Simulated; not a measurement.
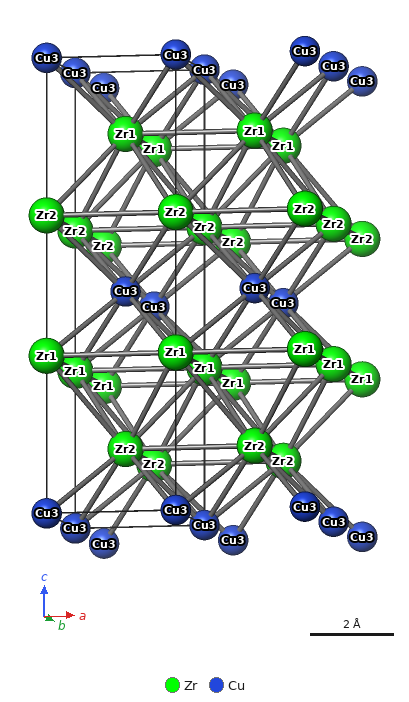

Figure 1. The structure (ball-and-stick view of the cell 2 times as large as that of the calculation, set on its symmetry axes, repeated 2 × 2 × 1, seen at an oblique angle; atoms are numbered from 1 in the order of the input). An atom can appear more than once, as a periodic image.

## Single-point calculation, with input and output: Zr$_{2}$Cu

The run: single-point calculation of Zr$_{2}$Cu (I4/mmm, 3 atoms in the cell). Method and program: DFT, PBE, plane waves, PAW.

The structure derives from an entry of the Crystallography Open Database. The run did not end well. Figures and captions count atoms from 1; the log counts them from 0 in places.

Input:
```yaml
crystal:
  lattice:
    - [-1.6110240943, 1.6110240943, 5.5858856589]
    - [1.6110240943, -1.6110240943, 5.5858856589]
    - [1.6110240943, 1.6110240943, -5.5858856589]
  atoms:
    - { symbol: Zr, position: [0.3459054719, 0.3459054719, 0.0] }
    - { symbol: Zr, position: [0.6540945281, 0.6540945281, 0.0] }
    - { symbol: Cu, position: [0.0, 0.0, 0.0] }
basis:
  ecutwfc: 420
  ecutrho_ratio: 4
kpoints:
  mp_grid: { grid: [14, 14, 14] }
hamiltonian:
  xc: pbe
scf:
  occupations: { method: gaussian, width: 0.05 }
  mixing: { algorithm: broyden, beta: 1.0, ndim: 1, preconditioner: none }
  max_iter: 50
output:
  forces: true
  stress: true
```

Machine: 4 threads of Arm Neoverse V2, 24 GiB of memory available, shared host.

Command:
```bash
dft run input.yaml --threads 4 --pin off --max-ram 9216MiB --backend cpu --events-out ev --progress --plain --runs-dir out
```

What the program printed:
```
basis.fft_grid_basis auto: the FFT boxes are laid along the combinations [[1, 0, 1], [0, 1, 1], [0, 0, 1]] of the cell's own vectors, 3.222, 3.222 and 6.033 Å long. The dense box has 24×24×45 points. Along the cell's own vectors, as sized, it would have 45×45×45, 3.52 times as many. Of the 16 symmetry operations that the crystal satisfies within crystal.symmetry.tolerance (time reversal apart; of a slab, those that keep its plane) the dense box along the cell's own vectors carries 16, and the one as laid loses 12 of those. basis.fft_grid_basis: typed keeps the cell's own vectors: state it where this run's energies or levels are differenced outside the engine with another run's, or held beside a run that keeps those vectors.
Engine: dft, aarch64-unknown-linux-gnu
Pseudopotentials: kind: paw
Pseudopotential: Zr, paw, valence charge 12, recommended cutoff 420 eV (normal), Zr.paw
Pseudopotential: Cu, paw, valence charge 19, recommended cutoff 420 eV (normal), Cu.paw
Functional definition: PBE
  parameter kappa = 0.804
  parameter beta = 0.06672455060314922
  exchange = pbe_x(kappa = kappa, mu = beta*pi^2/3)
  correlation = pbe_c(beta = beta)
Crystal: 3 atoms, lattice volume = 57.990 Å³
Basis set: ecut = 420 eV, 1111 PW (Γ), FFT grids on a1+a3, a2+a3, a3, exchange–correlation on 48×48×90 points (8 copies of the dense FFT grid, shifted against one another)
Bands: 26, of which v1, the nominal top of the filled ones, is band 22 counted from 1 (21 counted from 0)
Symmetry: 16 space group operations
Space group: I4/mmm (ITA 139), of the structure as read, at distance tolerance 3.9e-5 Å
k-points: 244 of 2744
Non-local potential: Zr, projectors of the file, l = 0: 3, l = 1: 2, l = 2: 2, l = 3: 2
Non-local potential: Cu, projectors of the file, l = 0: 3, l = 1: 2, l = 2: 3, l = 3: 1
PAW form: soft (Blöchl's): semilocal exchange-correlation on the pseudo side does not see the compensation charge
PAW one-centre angular grid: Zr, 590 points (default); XC on 64 Gauss nodes
PAW one-centre angular grid: Cu, 590 points (default); XC on 64 Gauss nodes
Initial density: superposition of atomic densities (neutral atoms: chi_scale 0, normalization atom), corrected by the library's trained network
Initial wavefunctions: pseudopotential atomic-orbital guess
Functional: x = pbe(κ = 0.804, μ = 0.2195149727645171), c = pbe(β = 0.06672455060314922)
SCF iter   1: F=—  HF=-14993.285485 eV  |F-HF|=—  |Δ(HF+E_count)|=         —  Δρ=4.75e-3  dr2=1.82e-2  ethr=1.77e-3  ⟨swp⟩=4.0  Hψ=21680  notcnv=0
SCF iter   2: F=—  HF=-14993.336878 eV  |F-HF|=—  |Δ(HF+E_count)|=   5.14e-2  Δρ=1.98e-2  dr2=3.71e-1  ethr=4.23e-5  ⟨swp⟩=2.4  Hψ=13305  notcnv=0  defer=100  κ⁻¹=1.0e0(r=1)
SCF iter   3: F=—  HF=-14993.288496 eV  |F-HF|=—  |Δ(HF+E_count)|=   4.84e-2  Δρ=8.15e-3  dr2=2.51e-2  ethr=4.23e-5  ⟨swp⟩=2.3  Hψ=12593  notcnv=0  defer=100  κ⁻¹=1.0e0(r=1)
SCF iter   4: F=—  HF=-14993.306990 eV  |F-HF|=—  |Δ(HF+E_count)|=   1.85e-2  Δρ=1.51e-2  dr2=9.70e-2  ethr=4.23e-5  ⟨swp⟩=2.0  Hψ=14535  notcnv=0  defer=98  κ⁻¹=1.0e0(r=1)
SCF iter   5: F=—  HF=-14993.296062 eV  |F-HF|=—  |Δ(HF+E_count)|=   1.09e-2  Δρ=8.98e-3  dr2=8.34e-2  ethr=4.23e-5  ⟨swp⟩=2.0  Hψ=12268  notcnv=0  defer=98  κ⁻¹=1.0e0(r=1)
SCF iter   6: F=—  HF=-14993.716875 eV  |F-HF|=—  |Δ(HF+E_count)|=   4.21e-1  Δρ=9.52e-2  dr2=4.53e0  ethr=4.23e-5  ⟨swp⟩=3.5  Hψ=16562  notcnv=0  defer=97  κ⁻¹=1.0e0(r=1)
SCF iter   7: F=—  HF=-14993.313877 eV  |F-HF|=—  |Δ(HF+E_count)|=   4.03e-1  Δρ=1.20e-2  dr2=1.19e-1  ethr=4.23e-5  ⟨swp⟩=3.3  Hψ=16765  notcnv=0  defer=82  κ⁻¹=1.0e0(r=1)
SCF iter   8: F=—  HF=-14993.501452 eV  |F-HF|=—  |Δ(HF+E_count)|=   1.88e-1  Δρ=1.70e-2  dr2=1.06e0  ethr=4.23e-5  ⟨swp⟩=3.0  Hψ=16136  notcnv=0  defer=95  κ⁻¹=1.0e0(r=1)
SCF iter   9: F=—  HF=-14993.459218 eV  |F-HF|=—  |Δ(HF+E_count)|=   4.22e-2  Δρ=5.73e-2  dr2=1.58e0  ethr=4.23e-5  ⟨swp⟩=3.3  Hψ=15826  notcnv=0  defer=98  κ⁻¹=1.0e0(r=1)
SCF iter  10: F=—  HF=-14994.472795 eV  |F-HF|=—  |Δ(HF+E_count)|=    1.01e0  Δρ=1.09e-1  dr2=4.66e0  ethr=4.23e-5  ⟨swp⟩=3.0  Hψ=17859  notcnv=0  defer=85  κ⁻¹=1.0e0(r=1)
SCF iter  11: F=—  HF=-14994.139840 eV  |F-HF|=—  |Δ(HF+E_count)|=   3.33e-1  Δρ=5.07e-2  dr2=5.23e0  ethr=4.23e-5  ⟨swp⟩=3.6  Hψ=18112  notcnv=0  defer=94  κ⁻¹=1.0e0(r=1)
SCF iter  12: F=—  HF=-15041.859907 eV  |F-HF|=—  |Δ(HF+E_count)|=    4.77e1  Δρ=1.26e0  dr2=9.77e2  ethr=4.23e-5  ⟨swp⟩=7.1  Hψ=28952  notcnv=0  defer=105  κ⁻¹=1.0e0(r=1)
SCF iter  13: F=—  HF=-14996.671199 eV  |F-HF|=—  |Δ(HF+E_count)|=    4.52e1  Δρ=1.38e-1  dr2=1.31e1  ethr=4.23e-5  ⟨swp⟩=4.7  Hψ=27311  notcnv=0  defer=76  κ⁻¹=1.0e0(r=1)
SCF iter  14: F=—  HF=-15017.306873 eV  |F-HF|=—  |Δ(HF+E_count)|=    2.06e1  Δρ=2.13e-1  dr2=1.07e2  ethr=4.23e-5  ⟨swp⟩=6.6  Hψ=27564  notcnv=0  defer=82  κ⁻¹=1.0e0(r=1)
SCF iter  15: F=—  HF=-15031.358387 eV  |F-HF|=—  |Δ(HF+E_count)|=    1.41e1  Δρ=1.22e0  dr2=9.08e2  ethr=4.23e-5  ⟨swp⟩=6.5  Hψ=28131  notcnv=0  defer=70  κ⁻¹=1.0e0(r=1)
SCF iter  16: F=—  HF=-15127.202967 eV  |F-HF|=—  |Δ(HF+E_count)|=    9.58e1  Δρ=6.87e-1  dr2=3.00e2  ethr=4.23e-5  ⟨swp⟩=9.0  Hψ=37475  notcnv=1  defer=102  κ⁻¹=1.0e0(r=1)
SCF iter  17: F=—  HF=-15348.747622 eV  |F-HF|=—  |Δ(HF+E_count)|=    2.22e2  Δρ=6.26e-1  dr2=1.02e3  ethr=4.23e-5  ⟨swp⟩=18.2  Hψ=81023  notcnv=0  defer=490  κ⁻¹=1.0e0(r=1)
SCF iter  18: F=—  HF=-15455.930689 eV  |F-HF|=—  |Δ(HF+E_count)|=    1.07e2  Δρ=1.76e0  dr2=1.70e3  ethr=4.23e-5  ⟨swp⟩=16.7  Hψ=82062  notcnv=0  defer=202  κ⁻¹=1.0e0(r=1)
SCF iter  19: F=—  HF=-15285.312389 eV  |F-HF|=—  |Δ(HF+E_count)|=    1.71e2  Δρ=1.02e0  dr2=5.19e2  ethr=4.23e-5  ⟨swp⟩=14.5  Hψ=69385  notcnv=1  defer=154  κ⁻¹=1.0e0(r=1)
SCF iter  20: F=—  HF=-15368.840097 eV  |F-HF|=—  |Δ(HF+E_count)|=    8.35e1  Δρ=7.06e-1  dr2=1.13e3  ethr=4.23e-5  ⟨swp⟩=18.7  Hψ=87014  notcnv=0  defer=627  κ⁻¹=1.0e0(r=1)
SCF iter  21: F=—  HF=-15773.047991 eV  |F-HF|=—  |Δ(HF+E_count)|=    4.04e2  Δρ=2.04e0  dr2=2.56e3  ethr=4.23e-5  ⟨swp⟩=20.6  Hψ=106037  notcnv=0  defer=372  κ⁻¹=1.0e0(r=1)
SCF iter  22: F=—  HF=-15274.547838 eV  |F-HF|=—  |Δ(HF+E_count)|=    4.99e2  Δρ=1.02e0  dr2=5.03e2  ethr=4.23e-5  ⟨swp⟩=15.0  Hψ=75509  notcnv=0  defer=93  κ⁻¹=1.0e0(r=1)
SCF iter  23: F=—  HF=-15388.794668 eV  |F-HF|=—  |Δ(HF+E_count)|=    1.14e2  Δρ=6.69e-1  dr2=1.13e3  ethr=4.23e-5  ⟨swp⟩=18.9  Hψ=90573  notcnv=0  defer=726  κ⁻¹=1.0e0(r=1)
SCF iter  24: F=—  HF=-15682.361874 eV  |F-HF|=—  |Δ(HF+E_count)|=    2.94e2  Δρ=1.86e0  dr2=2.30e3  ethr=4.23e-5  ⟨swp⟩=21.0  Hψ=102466  notcnv=0  defer=362  κ⁻¹=1.0e0(r=1)
SCF iter  25: F=—  HF=-15346.336273 eV  |F-HF|=—  |Δ(HF+E_count)|=    3.36e2  Δρ=1.11e0  dr2=5.59e2  ethr=4.23e-5  ⟨swp⟩=15.6  Hψ=78464  notcnv=1  defer=127  κ⁻¹=1.0e0(r=1)
SCF iter  26: F=—  HF=-15370.407987 eV  |F-HF|=—  |Δ(HF+E_count)|=    2.41e1  Δρ=6.55e-1  dr2=1.08e3  ethr=4.23e-5  ⟨swp⟩=18.4  Hψ=88192  notcnv=0  defer=696  κ⁻¹=1.0e0(r=1)
SCF iter  27: F=—  HF=-15783.475284 eV  |F-HF|=—  |Δ(HF+E_count)|=    4.13e2  Δρ=1.97e0  dr2=2.67e3  ethr=4.23e-5  ⟨swp⟩=21.7  Hψ=110415  notcnv=0  defer=444  κ⁻¹=1.0e0(r=1)
SCF iter  28: F=—  HF=-15355.924152 eV  |F-HF|=—  |Δ(HF+E_count)|=    4.28e2  Δρ=1.12e0  dr2=5.55e2  ethr=4.23e-5  ⟨swp⟩=16.0  Hψ=80565  notcnv=0  defer=157  κ⁻¹=1.0e0(r=1)
SCF iter  29: F=—  HF=-15378.830525 eV  |F-HF|=—  |Δ(HF+E_count)|=    2.29e1  Δρ=6.58e-1  dr2=1.06e3  ethr=4.23e-5  ⟨swp⟩=18.6  Hψ=89281  notcnv=0  defer=687  κ⁻¹=1.0e0(r=1)
SCF iter  30: F=—  HF=-15733.388490 eV  |F-HF|=—  |Δ(HF+E_count)|=    3.55e2  Δρ=1.84e0  dr2=2.42e3  ethr=4.23e-5  ⟨swp⟩=21.5  Hψ=109343  notcnv=0  defer=441  κ⁻¹=1.0e0(r=1)
SCF iter  31: F=—  HF=-15384.397388 eV  |F-HF|=—  |Δ(HF+E_count)|=    3.49e2  Δρ=1.16e0  dr2=5.71e2  ethr=4.23e-5  ⟨swp⟩=16.7  Hψ=82536  notcnv=0  defer=217  κ⁻¹=1.0e0(r=1)
SCF iter  32: F=—  HF=-15349.212236 eV  |F-HF|=—  |Δ(HF+E_count)|=    3.52e1  Δρ=6.32e-1  dr2=9.76e2  ethr=4.23e-5  ⟨swp⟩=18.8  Hψ=88724  notcnv=0  defer=593  κ⁻¹=1.0e0(r=1)
SCF iter  33: F=—  HF=-15775.164360 eV  |F-HF|=—  |Δ(HF+E_count)|=    4.26e2  Δρ=1.84e0  dr2=2.54e3  ethr=4.23e-5  ⟨swp⟩=22.0  Hψ=112445  notcnv=0  defer=494  κ⁻¹=1.0e0(r=1)
SCF iter  34: F=—  HF=-15373.616405 eV  |F-HF|=—  |Δ(HF+E_count)|=    4.02e2  Δρ=1.15e0  dr2=5.47e2  ethr=4.23e-5  ⟨swp⟩=16.8  Hψ=82275  notcnv=0  defer=150  κ⁻¹=1.0e0(r=1)
SCF iter  35: F=—  HF=-15343.048877 eV  |F-HF|=—  |Δ(HF+E_count)|=    3.06e1  Δρ=6.40e-1  dr2=9.27e2  ethr=4.23e-5  ⟨swp⟩=18.4  Hψ=86918  notcnv=0  defer=590  κ⁻¹=1.0e0(r=1)
SCF iter  36: F=—  HF=-15706.840654 eV  |F-HF|=—  |Δ(HF+E_count)|=    3.64e2  Δρ=1.75e0  dr2=2.41e3  ethr=4.23e-5  ⟨swp⟩=21.9  Hψ=105986  notcnv=0  defer=445  κ⁻¹=1.0e0(r=1)
SCF iter  37: F=—  HF=-15410.301324 eV  |F-HF|=—  |Δ(HF+E_count)|=    2.97e2  Δρ=1.19e0  dr2=5.82e2  ethr=4.23e-5  ⟨swp⟩=17.3  Hψ=83608  notcnv=0  defer=233  κ⁻¹=1.0e0(r=1)
SCF iter  38: F=—  HF=-15315.818039 eV  |F-HF|=—  |Δ(HF+E_count)|=    9.45e1  Δρ=6.14e-1  dr2=8.58e2  ethr=4.23e-5  ⟨swp⟩=18.2  Hψ=83536  notcnv=0  defer=577  κ⁻¹=1.0e0(r=1)
SCF iter  39: F=—  HF=-15779.476826 eV  |F-HF|=—  |Δ(HF+E_count)|=    4.64e2  Δρ=1.75e0  dr2=2.56e3  ethr=4.23e-5  ⟨swp⟩=22.9  Hψ=113154  notcnv=0  defer=506  κ⁻¹=1.0e0(r=1)
```

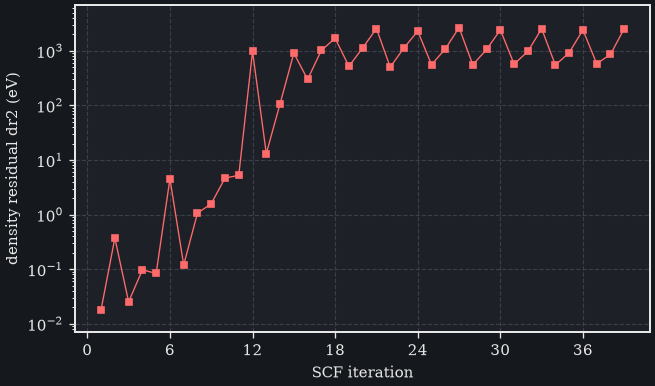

Figure 2. Convergence of the self-consistent field: density residual dr2 against the SCF iteration. The run ended after 39 iterations.

What the run reported:

| quantity | value |
| --- | --- |
| outcome | stopped at the time limit |
| space group (tolerance 0.01 Å) | I4/mmm (139) |
| wall time | 60 s (CPU time 4 min) |
| peak memory | 0.51 GiB |

Diagnosis:

The input was spoiled on purpose: mixing far too strong (`scf.mixing`). Undamped mixing lets the charge slosh. The run was cut off by its time limit, so the output is incomplete.
